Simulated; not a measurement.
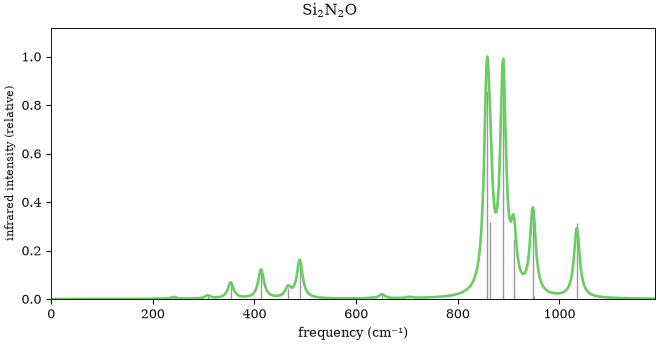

The picture above shows the infrared spectrum of the zone-centre phonons for Si₂N₂O, space group Cmc2_1 (No. 36). Lines are broadened by Lorentzians of 14 cm⁻¹ full width; the spectrum is scaled to its strongest line. These are zero-field (TO) frequencies; inactive modes don't show.

Structure:
```
Si N O
1.0
     4.48152   -2.77425    0.00000
     4.48152    2.77425    0.00000
     0.00000    0.00000    4.89674
Si N O
4 4 2
Direct
  0.02657 0.32738 0.27555
  0.97343 0.67262 0.77555
  0.67262 0.97343 0.27555
  0.32738 0.02657 0.77555
  0.09575 0.34285 0.61978
  0.90425 0.65715 0.11978
  0.65715 0.90425 0.61978
  0.34285 0.09575 0.11978
  0.79020 0.20980 0.22533
  0.20980 0.79020 0.72533
```

How it was computed, with an electronic-structure code: infrared-active and silent optical phonons at the zone centre of an insulator with atoms at rest in the given cell, intensity summed over the level, zero macroscopic field, imaginary frequencies are negative; PAW. Level: PBE, no spin polarisation.

- wave cutoff: 420 eV
- k mesh: 6×6×6
- occupations: fixed
- pressure: 0 GPa

Question: Which are the strongest infrared lines?

Answer: The strongest infrared line is at 889.1 cm⁻¹, followed by 857.2 (86 % of it), 947.6 (37 % of it) and 863.3 (32 % of it).

The PBE phonon run behind this took 5.3 min on 4 threads of AMD EPYC (Zen 3), with a peak memory of 2.1 GiB. Launch command: `dft run input.yaml --threads 4 --pin off --max-ram 12288MiB --backend cpu --events-out ev --progress --plain --runs-dir out`. The host was shared, and the program was a development build.
